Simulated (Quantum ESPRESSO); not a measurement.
# Electronic-structure run of CsPbBr3 (part 2 of 2)

Continued. System: CsPbBr3 (5 atoms in the cell). Method: Kohn-Sham DFT of a periodic cell, LDA, GBRV 1.5 LDA, no spin polarisation (Quantum ESPRESSO 7.5); cutoff 612.26 eV, 5×5×5 k-mesh, fermi-dirac of 0.05 eV. The structure derives from an entry of the Crystallography Open Database.

Geometry of the input (Å; fractional positions):
```
5.8700  0.0000  0.0000
0.0000  5.8700  0.0000
0.0000  0.0000  5.8700
Pb 0.5000  0.5000  0.5000
Cs 0.0000  0.0000  0.0000
Br 0.5000  0.5000  0.0000
Br 0.5000  0.0000  0.5000
Br 0.0000  0.5000  0.5000
```

## The program's output, continued
```
     number of k points=    10  Fermi-Dirac smearing, width (Ry)=  0.0037
                       cart. coord. in units 2pi/alat
        k(    1) = (   0.0000000   0.0000000   0.0000000), wk =   0.0160000
        k(    2) = (   0.0000000   0.0000000   0.2000000), wk =   0.0960000
        k(    3) = (   0.0000000   0.0000000   0.4000000), wk =   0.0960000
        k(    4) = (   0.0000000   0.2000000   0.2000000), wk =   0.1920000
        k(    5) = (   0.0000000   0.2000000   0.4000000), wk =   0.3840000
        k(    6) = (   0.0000000   0.4000000   0.4000000), wk =   0.1920000
        k(    7) = (   0.2000000   0.2000000   0.2000000), wk =   0.1280000
        k(    8) = (   0.2000000   0.2000000   0.4000000), wk =   0.3840000
        k(    9) = (   0.2000000   0.4000000   0.4000000), wk =   0.3840000
        k(   10) = (   0.4000000   0.4000000   0.4000000), wk =   0.1280000

     Dense  grid:   157563 G-vectors     FFT dimensions: (  72,  72,  72)

     Smooth grid:    55707 G-vectors     FFT dimensions: (  48,  48,  48)

     Check: negative core charge=   -0.000001

     Initial potential from superposition of free atoms

     starting charge      43.9663, renormalised to      44.0000

     negative rho (up, down):  1.656E-02 0.000E+00
     Starting wfcs are   34 randomized atomic wfcs

     Self-consistent Calculation

     iteration #  1     ecut=    45.00 Ry     beta= 0.50
     Davidson diagonalization with overlap
     ethr =  1.00E-02,  avg # of iterations =  3.4

     Threshold (ethr) on eigenvalues was too large:
     Diagonalizing with lowered threshold

     Davidson diagonalization with overlap
     ethr =  2.76E-04,  avg # of iterations =  3.5

     negative rho (up, down):  1.574E-02 0.000E+00

     total energy              =    -367.16054365 Ry
     estimated scf accuracy    <       0.11464549 Ry

     iteration #  2     ecut=    45.00 Ry     beta= 0.50
     Davidson diagonalization with overlap
     ethr =  2.61E-04,  avg # of iterations =  2.1

     negative rho (up, down):  1.583E-02 0.000E+00

     total energy              =    -367.18821672 Ry
     estimated scf accuracy    <       0.00683502 Ry

     iteration #  3     ecut=    45.00 Ry     beta= 0.50
     Davidson diagonalization with overlap
     ethr =  1.55E-05,  avg # of iterations =  4.5

     negative rho (up, down):  1.579E-02 0.000E+00

     total energy              =    -367.18892373 Ry
     estimated scf accuracy    <       0.00100873 Ry

     iteration #  4     ecut=    45.00 Ry     beta= 0.50
     Davidson diagonalization with overlap
     ethr =  2.29E-06,  avg # of iterations =  3.5

     negative rho (up, down):  1.578E-02 0.000E+00

     total energy              =    -367.18898061 Ry
     estimated scf accuracy    <       0.00001564 Ry

     iteration #  5     ecut=    45.00 Ry     beta= 0.50
     Davidson diagonalization with overlap
     ethr =  3.55E-08,  avg # of iterations =  9.2

     negative rho (up, down):  1.586E-02 0.000E+00

     total energy              =    -367.18903207 Ry
     estimated scf accuracy    <       0.00000255 Ry

     iteration #  6     ecut=    45.00 Ry     beta= 0.50
     Davidson diagonalization with overlap
     ethr =  5.78E-09,  avg # of iterations =  4.3

     negative rho (up, down):  1.595E-02 0.000E+00

     total energy              =    -367.18903192 Ry
     estimated scf accuracy    <       0.00000078 Ry

     iteration #  7     ecut=    45.00 Ry     beta= 0.50
     Davidson diagonalization with overlap
     ethr =  1.77E-09,  avg # of iterations =  5.6

     negative rho (up, down):  1.595E-02 0.000E+00

     total energy              =    -367.18903210 Ry
     estimated scf accuracy    <          6.6E-09 Ry

     iteration #  8     ecut=    45.00 Ry     beta= 0.50
     Davidson diagonalization with overlap
     ethr =  1.49E-11,  avg # of iterations =  8.2

     negative rho (up, down):  1.595E-02 0.000E+00

     total energy              =    -367.18903212 Ry
     estimated scf accuracy    <          2.0E-09 Ry

     iteration #  9     ecut=    45.00 Ry     beta= 0.50
     Davidson diagonalization with overlap
     ethr =  4.64E-12,  avg # of iterations =  2.5

     negative rho (up, down):  1.595E-02 0.000E+00

     End of self-consistent calculation

          k = 0.0000 0.0000 0.0000 (  6979 PWs)   bands (ev):

   -17.9030 -13.2511 -13.2511 -13.0721 -13.0721 -13.0721 -11.3254 -10.5861
   -10.5861  -4.6315  -4.6315  -4.6315  -3.5889  -0.8408  -0.8408  -0.8408
     1.3961   1.3961   1.3961   1.5158   1.5158   1.5158   6.2020   7.4072
     7.4072   8.2211   8.2211   8.2211   9.4130   9.4130   9.4130

          k = 0.0000 0.0000 0.2000 (  6976 PWs)   bands (ev):

   -17.9026 -13.2511 -13.2277 -13.0724 -13.0724 -13.0721 -11.2805 -10.6730
   -10.5855  -4.6274  -4.6266  -4.6266  -3.9120  -0.8103  -0.8103  -0.1700
     1.3452   1.3489   1.3489   1.4717   1.4717   1.4967   6.6007   7.6407
     7.7157   8.2371   8.3542   8.4466   8.4466   9.3581   9.3581

          k = 0.0000 0.0000 0.4000 (  6956 PWs)   bands (ev):

   -17.9019 -13.2510 -13.1888 -13.0730 -13.0730 -13.0721 -11.1527 -10.8701
   -10.5844  -4.6209  -4.6186  -4.6186  -4.2792  -0.7579  -0.7579   0.6261
     1.2605   1.2605   1.2670   1.4121   1.4121   1.8926   6.3387   7.5052
     8.1754   8.3379   8.6916   8.6976   8.6976   9.7184   9.7184

          k = 0.0000 0.2000 0.2000 (  6947 PWs)   bands (ev):

   -17.9022 -13.2396 -13.2151 -13.0728 -13.0724 -13.0724 -11.2393 -10.7061
   -10.6320  -4.6346  -4.6221  -4.6195  -4.2001  -0.7742  -0.3268   0.0100
     1.1198   1.3108   1.4112   1.4131   1.4898   1.5865   6.9069   7.8037
     7.8231   8.0769   8.1360   8.4531   8.6297   9.0931   9.2443

          k = 0.0000 0.2000 0.4000 (  6947 PWs)   bands (ev):

   -17.9016 -13.2358 -13.1789 -13.0734 -13.0730 -13.0724 -11.1201 -10.8728
   -10.6483  -4.6319  -4.6223  -4.6149  -4.5443  -0.7116  -0.1411   0.5799
     1.0521   1.2315   1.3341   1.3912   1.5846   1.9820   6.1682   7.5923
     7.8790   8.3472   8.5082   8.5576   8.9466   9.4392   9.5617

          k = 0.0000 0.4000 0.4000 (  6950 PWs)   bands (ev):

   -17.9011 -13.2216 -13.1511 -13.0740 -13.0730 -13.0730 -11.0235 -10.8987
   -10.7759  -4.8738  -4.6418  -4.6360  -4.6088  -0.6294   0.4839   0.7825
     1.0277   1.1826   1.2045   1.3460   1.8197   2.4290   5.8731   5.9484
     8.3258   8.3281   8.7397   9.0353   9.1860   9.3805   9.4556

          k = 0.2000 0.2000 0.2000 (  6947 PWs)   bands (ev):

   -17.9019 -13.2151 -13.2151 -13.0728 -13.0728 -13.0728 -11.2022 -10.7051
   -10.7051  -4.6348  -4.6348  -4.6118  -4.4649  -0.2872  -0.2872   0.1549
     1.0973   1.0973   1.3762   1.5575   1.5739   1.5739   7.0676   7.6351
     7.6351   7.9815   8.2104   8.2105   9.0606   9.0606   9.2561

          k = 0.2000 0.2000 0.4000 (  6991 PWs)   bands (ev):

   -17.9013 -13.2150 -13.1742 -13.0734 -13.0734 -13.0728 -11.0931 -10.8743
   -10.7035  -4.7936  -4.6375  -4.6352  -4.6164  -0.2161   0.0111   0.5748
     0.9093   1.1091   1.4597   1.5446   1.6358   2.0290   5.9939   7.3842
     7.4458   7.9815   8.5573   8.6708   9.2864   9.4369   9.5741

          k = 0.2000 0.4000 0.4000 (  6964 PWs)   bands (ev):

   -17.9008 -13.1953 -13.1511 -13.0740 -13.0734 -13.0734 -11.0115 -10.8972
   -10.8126  -5.1123  -4.6497  -4.6465  -4.6256  -0.0302   0.5406   0.7520
     0.8352   1.0568   1.5142   1.5781   1.8236   2.4712   5.6872   5.7705
     7.1715   8.2039   8.8350   8.8448   9.0688   9.3008   9.7717

          k = 0.4000 0.4000 0.4000 (  6947 PWs)   bands (ev):

   -17.9003 -13.1511 -13.1511 -13.0740 -13.0740 -13.0740 -10.9714 -10.8948
   -10.8948  -5.4263  -4.6625  -4.6625  -4.6534   0.6259   0.6966   0.6966
     1.0039   1.0039   1.8032   1.8032   1.8460   2.8429   5.3896   5.3896
     5.5653   7.9161   8.6885   8.6892   8.6892   9.6987   9.6987

     the Fermi energy is     3.9991 ev

!    total energy              =    -367.18903212 Ry
     estimated scf accuracy    <          2.2E-10 Ry
     smearing contrib. (-TS)   =      -0.00000000 Ry
     internal energy E=F+TS    =    -367.18903212 Ry

     The total energy is F=E-TS. E is the sum of the following terms:
     one-electron contribution =     -97.57801019 Ry
     hartree contribution      =      68.17982997 Ry
     xc contribution           =    -170.74712604 Ry
     ewald contribution        =    -167.04372586 Ry

     convergence has been achieved in   9 iterations

     negative rho (up, down):  1.595E-02 0.000E+00

     Forces acting on atoms (cartesian axes, Ry/au):

     atom    1 type  1   force =     0.00000000    0.00000000    0.00000000
     atom    2 type  2   force =     0.00000000    0.00000000    0.00000000
     atom    3 type  3   force =     0.00000000    0.00000000    0.00000000
     atom    4 type  3   force =     0.00000000    0.00000000    0.00000000
     atom    5 type  3   force =     0.00000000    0.00000000    0.00000000

     Total force =     0.000000     Total SCF correction =     0.000000

     Computing stress (Cartesian axis) and pressure

     negative rho (up, down):  1.595E-02 0.000E+00
          total   stress  (Ry/bohr**3)                   (kbar)     P=      -12.89
  -0.00008765   0.00000000   0.00000000          -12.89        0.00        0.00
   0.00000000  -0.00008765   0.00000000            0.00      -12.89        0.00
   0.00000000   0.00000000  -0.00008765            0.00        0.00      -12.89

=------------------------------------------------------------------------------=
   JOB DONE.
=------------------------------------------------------------------------------=
```

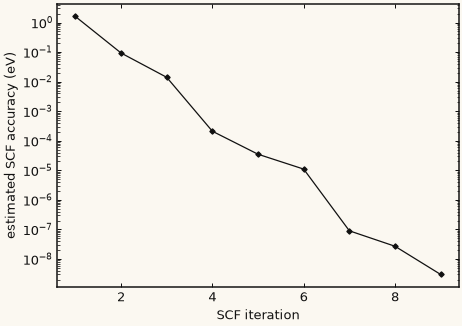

Figure 1. Convergence of the self-consistent field: estimated SCF accuracy against the iteration. The field takes 9 iterations in all.

## Summary

| quantity | value |
| --- | --- |
| outcome | converged |
| space group (tolerance 0.01 Å) | Pm-3m (221) |
| electrons treated | 44 |
| free energy | −4995.8613 eV |
| Fermi energy | 3.999 eV |
| gap on the k-point mesh | 2.55 eV |
| gap on the band path | 1.40 eV |
| pressure | −1.29 GPa |
| largest force (length of the vector) | under 0.001 eV/Å |
| hardware | 2 threads of Intel Xeon (Granite Rapids), 192 GiB of memory available, shared host |
| wall time | 2.9 min (CPU time 5.8 min) |
| peak memory | 0.76 GiB |

Further notes kept with the run: c_bands (1): too many bands are not converged; eigenvalues not converged. Notes on the run: negative rho. Spin–orbit coupling is left out, which matters for Pb.
